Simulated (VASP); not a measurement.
System: MgSe, space group Fm-3m (No. 225).

Starting cell:
```
CELL_PARAMETERS angstrom
0.00000 2.70566 2.70566
2.70566 0.00000 2.70566
2.70566 2.70566 0.00000
ATOMIC_POSITIONS crystal
Se 0.50000 0.50000 0.50000
Mg 0.00000 0.00000 0.00000
```

How it was computed, with VASP 6.6.1: plane-wave DFT, no spin polarisation; elastic constants in Voigt order on the axes of the given cell. Level: PBEsol with D4.

```
       setting                               value
        k mesh                               6×6×6
   occupations                         tetrahedron
smearing width                             0.05 eV
    potentials  VASP PAW PBE potentials, gw, light
   wave cutoff                              630 eV
       read at                        relaxed cell
```

The cell shown is the relaxed one, at which the result was read.

What does the calculation give for the Young's modulus as a function of direction in the xy, xz and yz planes?

Over all directions E runs from 110 to 124 GPa, a ratio of 1.13. E is 124 GPa along x, y and z alike, and 110 GPa along the body diagonal x + y + z. The Hill averages are K = 68 GPa and G = 47 GPa; K/G = 1.45.

Stiffness matrix C (GPa), Voigt order:
```json
{"": "xx", "xx": "137.4", "yy": "34.0", "zz": "34.0", "yz": "0.0", "xz": "0.0", "xy": "0.0"}
{"": "yy", "xx": "34.0", "yy": "137.4", "zz": "34.0", "yz": "0.0", "xz": "0.0", "xy": "0.0"}
{"": "zz", "xx": "34.0", "yy": "34.0", "zz": "137.4", "yz": "0.0", "xz": "0.0", "xy": "0.0"}
{"": "yz", "xx": "0.0", "yy": "0.0", "zz": "0.0", "yz": "44.4", "xz": "0.0", "xy": "0.0"}
{"": "xz", "xx": "0.0", "yy": "0.0", "zz": "0.0", "yz": "0.0", "xz": "44.4", "xy": "0.0"}
{"": "xy", "xx": "0.0", "yy": "0.0", "zz": "0.0", "yz": "0.0", "xz": "0.0", "xy": "44.4"}
```

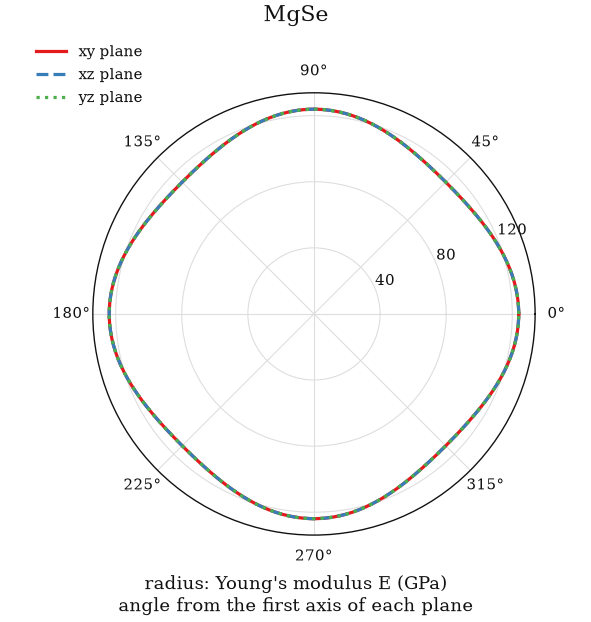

Cost: the PBEsol+D4 elastic-constant run behind this (2 atoms in its input) took 2.6 min (wall time) on one MPI rank of Intel Xeon Platinum 8559C (Emerald Rapids). Launch command: `mpirun -np 1 vasp_std > vasp.out`. The host was shared with other jobs, which can slow a run.
